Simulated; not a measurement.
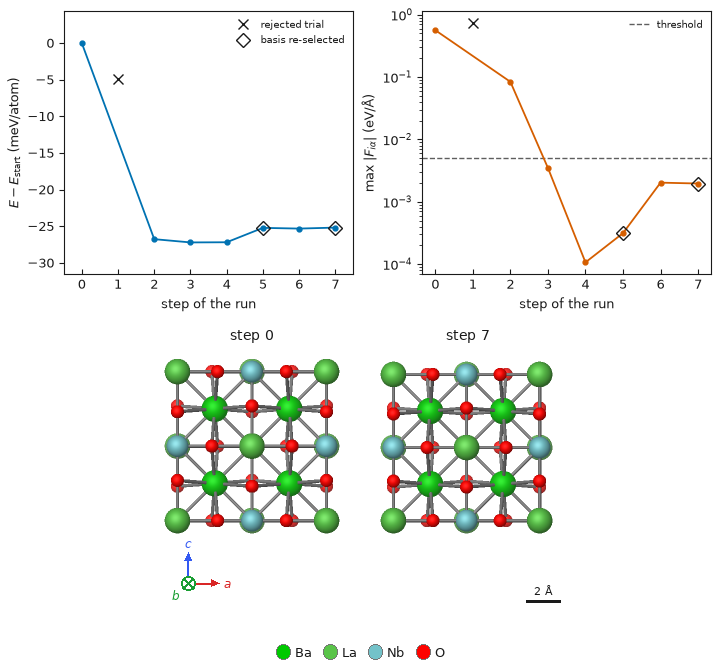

First and last geometry of a relaxation of a crystal of Ba$_{2}$LaNbO$_{6}$ (set up in Fm-3m), with the history of the run. A ball-and-stick model of the conventional cell (4 times the calculation's cell), seen along the b axis. Lengths and directions refer to the drawn axes.

Method: DFT PBEsol, scalar-relativistic, plane waves, PAW. (plane-wave cutoff 420 eV; k-point mesh 4 × 4 × 4; occupations gaussian; smearing width 0.02 eV; no spin polarisation; cell and atoms relaxed; force threshold 0.005 eV/Å; at most 80 steps)

Q: Did the run converge, and what did it change?

A: It converged. Over 4 accepted moves (7 points after the start) the energy falls by 25.2 meV per atom. Largest force component: 0.56 eV/Å at the start, 0.002 eV/Å at the end. The pressure goes from −7.47 to −0.01 GPa. The line search rejected the trial step at point 1 of the run. At 2 points the geometry stayed and the basis and grid were re-selected for the new cell (energy shift of 2.0 meV per atom at most each time). The largest moves relative to the cell, 0.007 Å, are those of O atoms. Ba and La and Nb stay in place. The drawn cell changes as follows: a = b = c 8.812 → 8.641 Å (−1.9 %); the volume changes by −5.7 %. Among the contacts that change: Ba–O 3.120 → 3.060 Å, Nb–O 2.032 → 1.986 Å, La–O 2.374 → 2.335 Å. The space group stays Fm-3m (No. 225).

```tsv
step	E − E(0), meV/atom	largest force component, eV/Å	pressure, GPa	volume, Å³/atom	note
0	0.00	0.5649	-7.47	17.108	
1	-4.92	0.7348	7.65	15.305	rejected
2	-26.77	0.0840	-0.71	16.233	
3	-27.21	0.0035	0.07	16.150	
4	-27.19	0.0001	0.00	16.158	
5	-25.23	0.0003	-0.23	16.158	same geometry, new basis
6	-25.33	0.0020	0.00	16.131	
7	-25.19	0.0020	-0.01	16.131	same geometry, new basis
```

Timing: the PBEsol cell relaxation behind this (10 atoms in its input) took 9.1 s on 8 threads of Arm Neoverse V1, with a peak memory of 0.73 GiB. The command was `dft run input.yaml --threads 8 --pin off --max-ram 14336MiB --backend cpu --events-out ev --progress --plain --runs-dir out`. The host was shared, so the time is rough. The program was a development build.
